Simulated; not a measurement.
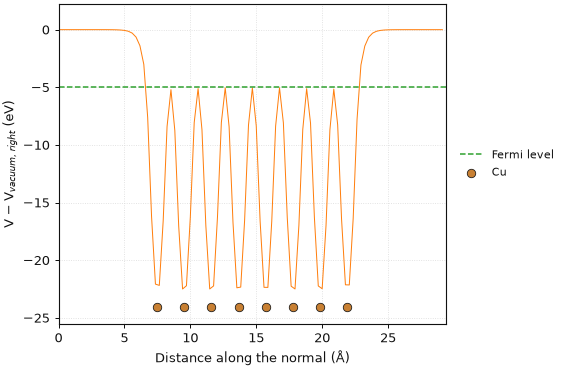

Describe the figure.

Plane-averaged electrostatic potential energy of an electron across the slab; circles at the bottom mark the heights of the atoms (positions after relaxation). System: a (001) slab cut from Cu (P6_3/mmc), 8 atoms in the cell. Level of theory: DFT PBEsol, scalar-relativistic, plane waves, PAW, no spin polarisation, 15×15×1 k mesh, 420 eV cutoff, Gaussian smearing of 0.1 eV.

The work function is 4.99 eV, the same on both faces. The two vacuum levels agree, so the slab has no net dipole along its normal. The outermost atoms are 14.4 Å apart, which leaves 15.0 Å of vacuum in a cell 29.4 Å high.

Timing: the PBEsol relaxation behind this took 2.5 min of wall time on one thread of Intel Xeon Platinum 8259CL (Skylake/Cascade Lake). Shared host; development build.
